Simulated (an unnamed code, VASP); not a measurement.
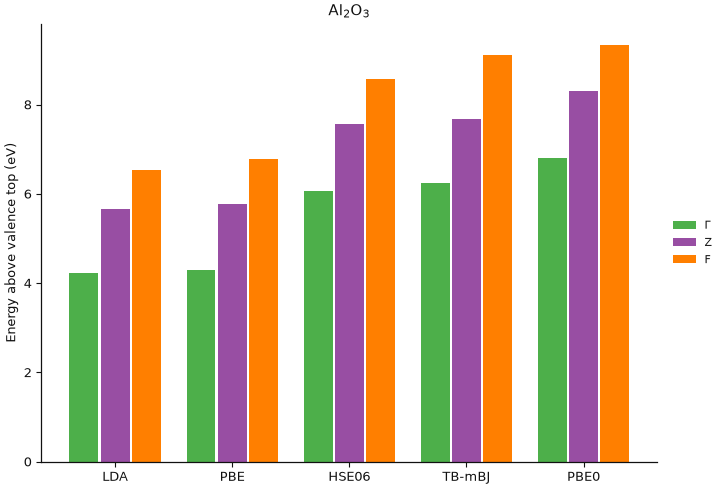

Lowest conduction level at each named k point, counted from the valence-band top at Γ, by several methods on one cell of Al2O3, space group R3m (No. 160), 5 atoms in the primitive cell; a = 3.002 Å, c = 17.300 Å (hexagonal axes). All runs are without spin-orbit coupling and carry no moments. In reduced coordinates of the cell that was run, Z is (0.5, 0.5, 0.5) and F is (0.5, 0.5, 0). The cell is at 8 GPa in PBE.

| method | program | Γ (eV) | Z (eV) | F (eV) |
| --- | --- | --- | --- | --- |
| LDA | unnamed code | 4.22 | 5.66 | 6.54 |
| PBE | unnamed code | 4.30 | 5.78 | 6.78 |
| HSE06 | unnamed code | 6.06 | 7.56 | 8.58 |
| TB-mBJ | VASP | 6.24 | 7.68 | 9.10 |
| PBE0 | unnamed code | 6.80 | 8.31 | 9.34 |

**What does G0W0@LDA give? It was run as: LDA, VASP PAW LDA potentials, release 64 (Al_GW, O_GW), 6×6×6 k mesh, 500 eV cutoff, Gaussian smearing of 0.01 eV (VASP 6.6.1), G0W0 with GW iterations 1, cutoff of the response function 200 eV, frequency points 50 and empty bands 289.**

It starts from LDA, whose row gives 4.22 eV at Γ in another program. G0W0@LDA gives 6.76 eV at Γ, 8.32 eV at Z and 9.28 eV at F, which is +2.54 eV from LDA at Γ.

**How do the methods rank at Γ?**

From low to high: LDA 4.22, PBE 4.30, HSE06 6.06, TB-mBJ 6.24, G0W0@LDA 6.76, PBE0 6.80 eV. Too close to rank are G0W0@LDA against PBE0 (different programs, potentials, meshes and cutoffs).

**Do the methods agree on which of these conduction levels is lowest?**

Yes: all put it at Γ.

Settings. LDA: unnamed-code PAW, 10×10×10 k mesh, 420 eV cutoff, Fermi-Dirac smearing of 0.05 eV (unnamed code). PBE: unnamed-code PAW, 10×10×10 k mesh, 420 eV cutoff, Fermi-Dirac smearing of 0.05 eV (unnamed code). HSE06: unnamed-code PAW, 8×8×8 k mesh, 420 eV cutoff, Fermi-Dirac smearing of 0.05 eV (unnamed code). TB-mBJ: VASP PAW PBE potentials, release 64 (Al, O), 10×10×10 k mesh, 520 eV cutoff, Gaussian smearing of 0.02 eV (VASP). PBE0: unnamed-code PAW, 8×8×8 k mesh, 420 eV cutoff, Fermi-Dirac smearing of 0.05 eV (unnamed code).

These are six of the 8 methods that were run on this cell. The runs come from different programs and meshes, which adds differences of its own. The usual form of Al2O3 is corundum. LDA, HSE06, TB-mBJ and PBE0: the PAW data sets were made with another functional. LDA, GGA and most meta-GGA functionals understate gaps. TB-mBJ: this is a model potential built to give gaps, with no total energy. G0W0@LDA: bands, screening cutoff and mesh are small and nothing is extrapolated, so the quasiparticle values aren't converged. The GW values are at finite bands, cutoffs and mesh, short of the basis limit.

Wall times: PBE single point in the unnamed code, 4.6 s on 2 threads; LDA band structure in the unnamed code, 13 s on one thread; HSE06 band structure in the unnamed code, 2 min on one NVIDIA H100 GPU, with 2 threads; PBE0 band structure in the unnamed code, 2.1 min on one NVIDIA H100 GPU, with 2 threads. The hosts were shared, so the times are rough. The unnamed code was a development build.
